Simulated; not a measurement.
**Run report: Li₈Nb₇O₂₄ (charge −2), single-point calculation (part 2 of 2)**

Li₈Nb₇O₂₄ (defect cell, 39 atoms in the cell, total charge −2); DFT PBE, scalar-relativistic, plane waves, PAW, spin-polarised; cutoff 420 eV, 3×3×3 k-mesh, Gaussian smearing of 0.05 eV, collinear spins. The structure derives from an entry of the Crystallography Open Database.

### Output, continued
```
  k-point 0 ↑: bands = ["-47.7780", "-47.7177", "-47.6922", "-47.5122", "-47.2890", "-47.2523", "-47.2108", "-36.0340", "-36.0052", "-35.8824", "-35.7974", "-35.7625", "-35.6741", "-35.4766", "-34.7920", "-24.0790", "-24.0628", "-24.0253", "-24.0103", "-23.9636", "-23.9562", "-23.8687", "-23.8445", "-23.8314", "-23.7906", "-23.7544", "-23.7306", "-23.6238", "-23.5763", "-23.5277", "-23.5122", "-23.5007", "-23.4700", "-23.4593", "-23.4462", "-23.3719", "-10.5691", "-10.2670", "-10.1957", "-10.0867",
      "-9.9857", "-9.9413", "-9.8932", "-9.8751", "-9.7578", "-9.4864", "-9.2345", "-9.0702", "-8.9436", "-8.9332", "-8.8929", "-8.8397", "-8.8051", "-8.7578", "-8.7327", "-8.6734", "-8.6329", "-8.5502", "-8.4438", "-8.1851", "1.6393", "1.6960", "1.7732", "1.8855", "1.8964", "1.9119", "2.0085", "2.0656", "2.1274", "2.3327", "2.3578", "2.4565", "2.6115", "2.6408", "2.8229", "3.3057", "3.6343", "3.6900", "3.7911", "3.8307",
      "3.9185", "4.0414", "4.1338", "4.2026", "4.2819", "4.3225", "4.3985", "4.4290", "4.4622", "4.5257", "4.5912", "4.6507", "4.6972", "4.8129", "4.8346", "4.9259", "5.0108", "5.0194", "5.0912", "5.1913", "5.1997", "5.2508", "5.3097", "5.3943", "5.4361", "5.4643", "5.4880", "5.5593", "5.5921", "5.7096", "5.7919", "5.8572", "5.8817", "5.9318", "6.0658", "6.0732", "6.1551", "6.1757", "6.1969", "6.2394",
      "6.2492", "6.3409", "6.4350", "6.4802", "6.5370", "6.5688", "6.6602", "6.8534", "6.8837", "6.9775", "7.0469", "7.2489", "9.5193", "9.6025", "9.7306", "10.3132", "10.3663", "10.4136", "10.6627", "10.8005", "10.9735", "11.0809", "11.3524", "11.4666", "11.6510", "11.7100", "11.9536", "12.0316", "12.0996", "12.1748", "12.2761", "12.2914", "12.5322", "13.9601", "14.0792", "14.1837", "14.3977", "14.4273", "14.5208", "14.8326",
      "14.9849", "15.0093", "15.3495", "16.0444", "16.2789", "16.8026", "16.9202", "16.9691", "17.1879", "17.2918", "17.3794"]
  k-point 1 ↑: bands = ["-47.7780", "-47.7175", "-47.6924", "-47.5122", "-47.2890", "-47.2523", "-47.2109", "-36.0340", "-36.0052", "-35.8824", "-35.7974", "-35.7625", "-35.6741", "-35.4766", "-34.7920", "-24.0786", "-24.0178", "-24.0113", "-24.0069", "-23.9587", "-23.9555", "-23.9001", "-23.8657", "-23.8329", "-23.7802", "-23.7490", "-23.7183", "-23.6265", "-23.5762", "-23.5447", "-23.5162", "-23.5117", "-23.4699", "-23.4660", "-23.4463", "-23.3810", "-10.4294", "-10.2444", "-10.1161", "-10.0333",
      "-9.9469", "-9.9124", "-9.8458", "-9.7748", "-9.5643", "-9.5415", "-9.2619", "-9.2144", "-9.1689", "-9.0125", "-8.9176", "-8.8995", "-8.8569", "-8.8103", "-8.7588", "-8.7341", "-8.6566", "-8.5878", "-8.4336", "-8.1793", "1.7273", "1.8336", "1.8697", "1.9742", "2.0482", "2.1485", "2.2717", "2.2927", "2.3410", "2.4615", "2.5259", "2.6178", "2.6953", "2.9179", "3.0688", "3.1318", "3.2079", "3.2393", "3.4076", "3.5282",
      "3.6930", "3.8003", "3.9269", "4.0785", "4.1353", "4.2121", "4.3171", "4.3563", "4.4773", "4.5308", "4.6275", "4.7245", "4.7457", "4.8196", "4.8608", "4.8945", "4.9196", "5.0609", "5.0977", "5.1677", "5.2130", "5.2633", "5.3107", "5.3547", "5.4303", "5.4580", "5.5166", "5.5709", "5.6396", "5.6831", "5.7489", "5.8756", "5.8823", "5.9458", "5.9814", "6.0032", "6.0549", "6.1418", "6.1969", "6.2300",
      "6.2676", "6.3698", "6.3982", "6.4874", "6.5563", "6.6075", "6.6446", "6.8174", "6.8926", "6.9910", "7.0503", "7.1435", "9.6424", "9.9456", "10.1489", "10.3426", "10.4506", "10.5145", "10.7074", "10.8536", "10.9826", "11.1053", "11.2765", "11.4583", "11.6595", "11.7291", "11.8641", "11.9846", "12.0352", "12.1160", "12.2328", "12.3139", "12.4530", "14.0159", "14.1522", "14.2750", "14.3698", "14.5313", "14.6832", "14.8248",
      "15.1555", "15.2262", "15.6357", "15.9256", "16.2014", "16.3283", "16.5886", "16.8088", "17.0225", "17.1134", "17.3057"]
  k-point 2 ↑: bands = ["-47.7780", "-47.7177", "-47.6921", "-47.5123", "-47.2890", "-47.2523", "-47.2109", "-36.0340", "-36.0052", "-35.8823", "-35.7974", "-35.7625", "-35.6741", "-35.4766", "-34.7920", "-24.0788", "-24.0627", "-24.0214", "-23.9774", "-23.9511", "-23.9413", "-23.8645", "-23.8436", "-23.8305", "-23.7910", "-23.7840", "-23.7383", "-23.6238", "-23.5782", "-23.5278", "-23.5135", "-23.5107", "-23.4854", "-23.4706", "-23.4468", "-23.3723", "-10.5064", "-10.1931", "-10.1204", "-10.0639",
      "-9.9609", "-9.8574", "-9.7477", "-9.7202", "-9.6665", "-9.4832", "-9.3554", "-9.2230", "-9.1247", "-9.0381", "-8.9847", "-8.9057", "-8.8529", "-8.8173", "-8.7703", "-8.6682", "-8.6521", "-8.5543", "-8.4443", "-8.1844", "1.6499", "1.7708", "1.8715", "1.9300", "1.9799", "2.1923", "2.2480", "2.2989", "2.3343", "2.4858", "2.5371", "2.6214", "2.7363", "2.8401", "3.0520", "3.1860", "3.2606", "3.3284", "3.4694", "3.5661",
      "3.7526", "3.8217", "3.9617", "4.0519", "4.1193", "4.1684", "4.3177", "4.3928", "4.4595", "4.5534", "4.5913", "4.6312", "4.6987", "4.7795", "4.8271", "4.9160", "4.9985", "5.0299", "5.1122", "5.1600", "5.2065", "5.2383", "5.2763", "5.3241", "5.4031", "5.5352", "5.5520", "5.6209", "5.6842", "5.7246", "5.7882", "5.8385", "5.8879", "5.9506", "5.9959", "6.0435", "6.1131", "6.1288", "6.2162", "6.2313",
      "6.2730", "6.3672", "6.3872", "6.4427", "6.5050", "6.5429", "6.6630", "6.8328", "6.8758", "6.9884", "7.0147", "7.2449", "9.5472", "9.9999", "10.1232", "10.3183", "10.4075", "10.5018", "10.7461", "10.8712", "10.9431", "11.1264", "11.3533", "11.3805", "11.6108", "11.7274", "11.7841", "11.9384", "12.0633", "12.1717", "12.2007", "12.2624", "12.4824", "14.0563", "14.1636", "14.2525", "14.3880", "14.4383", "14.7261", "14.8133",
      "15.1551", "15.2427", "15.6582", "15.9454", "16.1215", "16.3645", "16.7265", "16.8364", "17.0694", "17.2170", "17.2921"]
  k-point 13 ↓: bands = ["-47.7792", "-47.7181", "-47.6948", "-47.5144", "-47.3060", "-47.2647", "-47.2188", "-36.0308", "-36.0063", "-35.8832", "-35.8006", "-35.7636", "-35.6768", "-35.4808", "-34.7962", "-24.0400", "-24.0124", "-24.0068", "-23.9774", "-23.9453", "-23.9400", "-23.9012", "-23.8772", "-23.8464", "-23.7855", "-23.7658", "-23.7112", "-23.6411", "-23.5935", "-23.5641", "-23.5493", "-23.5292", "-23.5020", "-23.4893", "-23.4821", "-23.3914", "-10.0958", "-9.9470", "-9.8905", "-9.8094",
      "-9.7336", "-9.7039", "-9.6416", "-9.5961", "-9.5105", "-9.2472", "-9.2186", "-9.1831", "-9.1404", "-9.1181", "-9.0761", "-8.9492", "-8.9270", "-8.8261", "-8.7901", "-8.7376", "-8.6872", "-7.7829", "-7.5402", "-7.2934", "2.2133", "2.2366", "2.3257", "2.3959", "2.4678", "2.5080", "2.5359", "2.5807", "2.6827", "2.7541", "2.8565", "2.9811", "3.0654", "3.1107", "3.1978", "3.2480", "3.3499", "3.3985", "3.4871", "3.5384",
      "3.5646", "3.6585", "3.7142", "3.8097", "3.8269", "3.9646", "4.0248", "4.0779", "4.1361", "4.1901", "4.2736", "4.3249", "4.4716", "4.5652", "4.6378", "4.7180", "4.7893", "4.8585", "4.9749", "5.0566", "5.1820", "5.2615", "5.4143", "5.5164", "5.6334", "5.7028", "5.7705", "5.8020", "5.9204", "5.9555", "5.9940", "6.0393", "6.1230", "6.1524", "6.1861", "6.2237", "6.2540", "6.2858", "6.3603", "6.4177",
      "6.4772", "6.5757", "6.6232", "6.7142", "6.8430", "6.9859", "7.2712", "7.7269", "7.8434", "7.8986", "8.0866", "8.3244", "10.2168", "10.3181", "10.5057", "10.5481", "10.5905", "10.7368", "10.8857", "10.9826", "11.0857", "11.2003", "11.3566", "11.4352", "11.5180", "11.5550", "11.6708", "11.8779", "11.9396", "12.0591", "12.1099", "12.1436", "12.2723", "14.3377", "14.5280", "14.5650", "14.7440", "14.8547", "14.9709", "15.2042",
      "15.2385", "15.4400", "15.7236", "15.8964", "16.0866", "16.1996", "16.4090", "16.5412", "16.7420", "16.8007", "16.9471"]
--- Löwdin populations: 39 sites ---
  site symbol       q [e]    m [muB]
     0     Li      2.2775    -0.0048
     1     Li      2.2696    -0.0015
     2     Li      2.2709    -0.0013
     3     Li      2.2732    -0.0016
     4     Li      2.2703    -0.0033
     5     Li      2.2668    -0.0031
     6     Li      2.2627    -0.0005
     7     Li      2.2799    -0.0057
     8     Nb     11.5304    -0.0063
     9     Nb     11.5408    -0.0052
    10     Nb     11.5138    -0.0064
    11     Nb     11.5531    -0.0187
    12     Nb     11.5447    -0.0427
    13     Nb     11.5330    -0.0318
    14     Nb     11.5052    -0.0012
    15      O      6.6753     0.0024
    16      O      6.6389     0.8429
    17      O      6.7098     0.0056
    18      O      6.6702     0.0149
    19      O      6.7074     0.0023
    20      O      6.7015     0.0028
    21      O      6.7889     0.6018
    22      O      6.6469     0.1540
    23      O      6.5855     0.9226
    24      O      6.7296     0.0142
    25      O      6.6775     0.0017
    26      O      6.6485     0.1520
    27      O      6.7067     0.0118
    28      O      6.7523     0.0182
    29      O      6.6848     0.0081
    30      O      6.7200     0.0535
    31      O      6.7273     0.0136
    32      O      6.6659     0.2260
    33      O      6.7315     0.0224
    34      O      6.6899     0.0058
    35      O      6.6911     0.0227
    36      O      6.6926     0.0010
    37      O      6.7073     0.0219
    38      O      6.6954     0.0340
  spilling = 0.005606 (of n_electrons = 261.000000)
--- Bader charges: 39 sites ---
  site symbol  charge [e]  shift [e]    m [muB]
     0     Li      0.8897     0.0010    -0.0005
     1     Li      0.8883     0.0009    -0.0001
     2     Li      0.8870     0.0009    -0.0003
     3     Li      0.8845     0.0010    -0.0002
     4     Li      0.8840     0.0010    -0.0009
     5     Li      0.8861     0.0010    -0.0007
     6     Li      0.8918     0.0008     0.0016
     7     Li      0.8866     0.0012    -0.0003
     8     Nb      2.7330     0.0044    -0.0027
     9     Nb      2.7296     0.0048    -0.0028
    10     Nb      2.7468     0.0040    -0.0005
    11     Nb      2.6971     0.0057    -0.0105
    12     Nb      2.6918     0.0059    -0.0250
    13     Nb      2.7065     0.0058    -0.0172
    14     Nb      2.7421     0.0051    -0.0006
    15      O     -1.2014     0.0023     0.0017
    16      O     -0.8884     0.0005     0.8114
    17      O     -1.2532     0.0019     0.0049
    18      O     -1.2010     0.0017     0.0149
    19      O     -1.2462     0.0021     0.0011
    20      O     -1.2211     0.0018     0.0023
    21      O     -1.0700     0.0006     0.5831
    22      O     -1.1323     0.0010     0.1504
    23      O     -0.8318     0.0004     0.8904
    24      O     -1.2598     0.0016     0.0123
    25      O     -1.2042     0.0023     0.0015
    26      O     -1.1391     0.0011     0.1526
    27      O     -1.2308     0.0015     0.0123
    28      O     -1.2122     0.0039     0.0191
    29      O     -1.2099     0.0017     0.0076
    30      O     -1.2264     0.0010     0.0508
    31      O     -1.2423     0.0016     0.0134
    32      O     -1.1379     0.0009     0.2200
    33      O     -1.1991     0.0040     0.0239
    34      O     -1.2148     0.0021     0.0057
    35      O     -1.2106     0.0016     0.0233
    36      O     -1.2154     0.0023     0.0007
    37      O     -1.2401     0.0015     0.0213
    38      O     -1.1571     0.0040     0.0360
  estimated error of the sums over rays = 5.0e-4 e
```

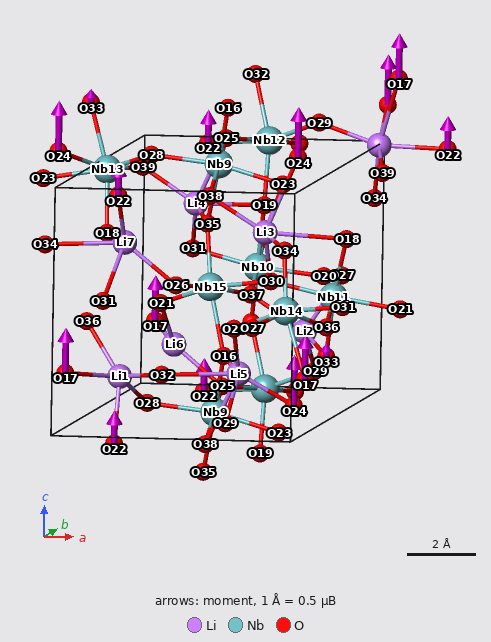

Magnetic moments of the sites as pink arrows (ball-and-stick view of the cell of the calculation, seen slightly off an axis; bonded neighbours outside the cell are drawn too; atoms are numbered from 1 in the order of the input); small moments hardly show. The run is collinear, so the axis drawn is arbitrary. Site moments: O24 (0.76 μB); O17 (0.68 μB); O22 (0.50 μB); O33 (0.20 μB); O23, O27 (0.14 μB). They are counted near the atoms and needn't add up to the moment of the cell.

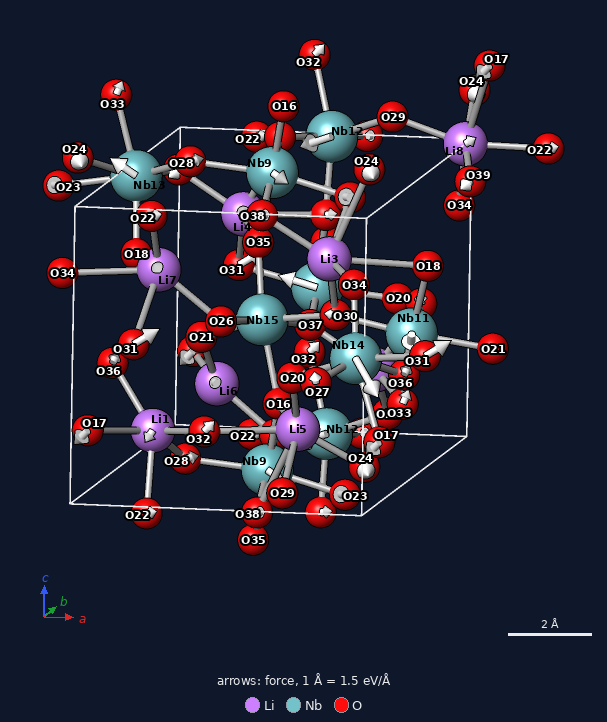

Forces on the atoms as white arrows (ball-and-stick view of the cell of the calculation, seen slightly off an axis; bonded neighbours outside the cell are drawn too; atoms are numbered from 1 in the order of the input). The largest act on Nb14 (2.11 eV/Å); Nb12 (1.60 eV/Å); Nb10 (1.54 eV/Å); Nb13 (1.23 eV/Å), among others. The geometry is not a stationary point of this energy.

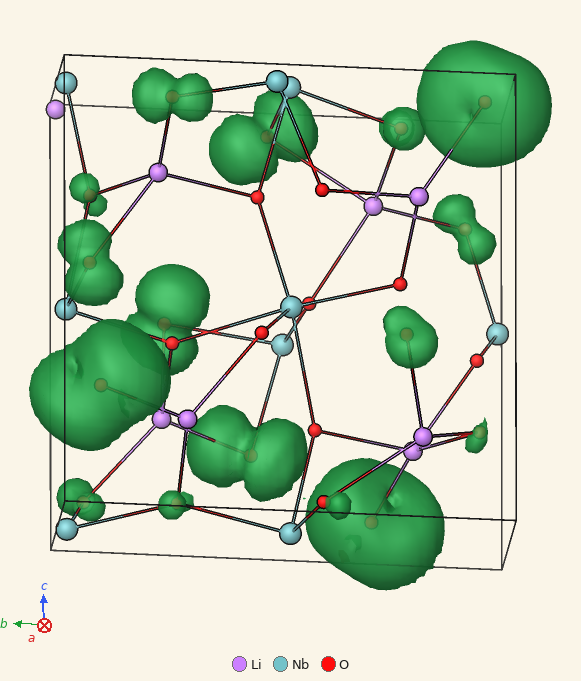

Isosurfaces of the magnetisation density (up minus down) at +0.02 (green) and −0.02 e/Å³ (red), seen at an oblique angle. Sticks mark near contacts. The outline is the calculation cell. The cell of the calculation (39 atoms) carries 3.0 μB net. The plotted fields are those of the smooth pseudo-waves, so they aren't physical inside the PAW spheres.

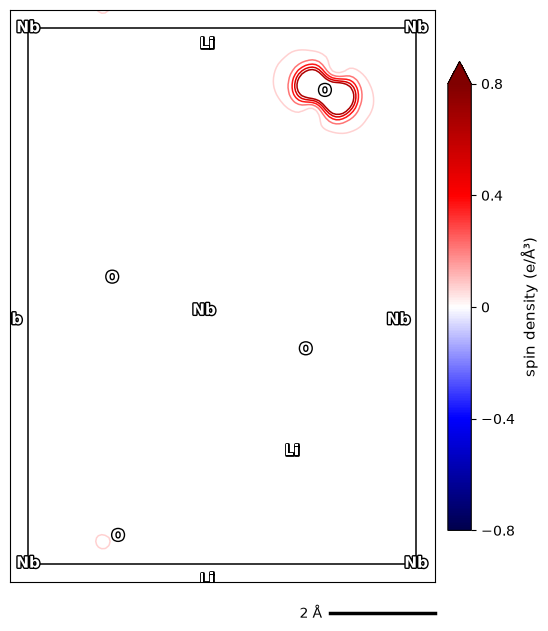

Spin density (up minus down) on the (101) plane of the calculation cell. The section cuts through Li, Nb and O sites. The cell of the calculation (39 atoms) carries 3.0 μB net.

Cost: a run of the calculation behind this (39 atoms in its input) took 4.3 min on 4 threads of Arm Neoverse V2, with a peak memory of 2.4 GiB. Launch command: `dft run input.yaml --threads 4 --pin off --max-ram 10240MiB --backend cpu --events-out ev --progress --plain --runs-dir out`. The host was shared, and the program was a development build.
